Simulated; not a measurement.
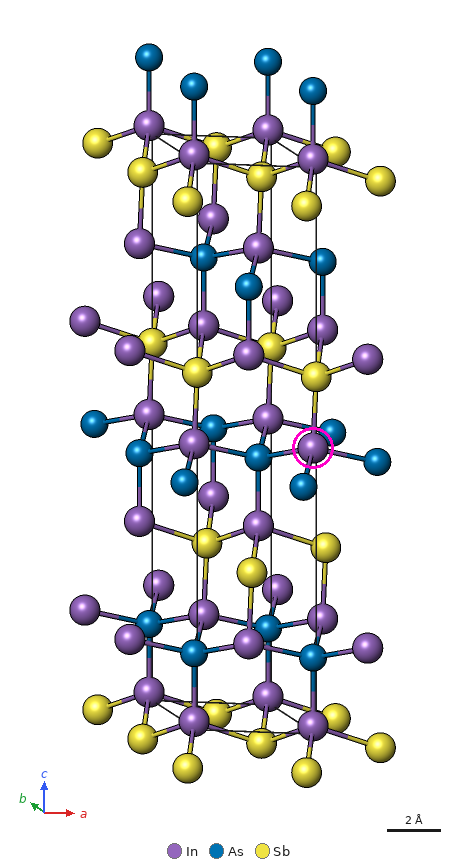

Ball-and-stick representation of a periodic structure, projected slightly off an axis. One drawn cell (a repeat of the simulation cell) is framed, with atoms on its boundary repeated. Atoms just outside the outline that bond to atoms inside are added.

The bonds drawn are As–In up to 3.39 Å, In–Sb up to 3.49 Å (cut-off distances).

The composition is In2SbAs.

Question: To which atoms is each Sb bonded?

Answer: Each Sb has four In in a distorted tetrahedral arrangement at about 2.7 to 2.9 Å.

Question: What is the environment of the ringed atom?

Answer: It is an indium atom, bonded to three As and one Sb in a tetrahedral arrangement (about 2.7 Å to As, 2.8 Å to Sb).

Question: What surrounds each As atom?

Answer: Each As has four In in a tetrahedral arrangement at about 2.7 Å.

Question: What extended units do the bonds make?

Answer: The bonds build a three-dimensional framework.

It derives from a structure listed in the Materials Project. The cell was then strained or its atoms displaced on purpose. It was set up as input for a calculation with the program.

Cost: the PBEsol single point behind this (4 atoms in its input) lasted 11 s of wall time on one thread (processor not recorded). The program was a development build.
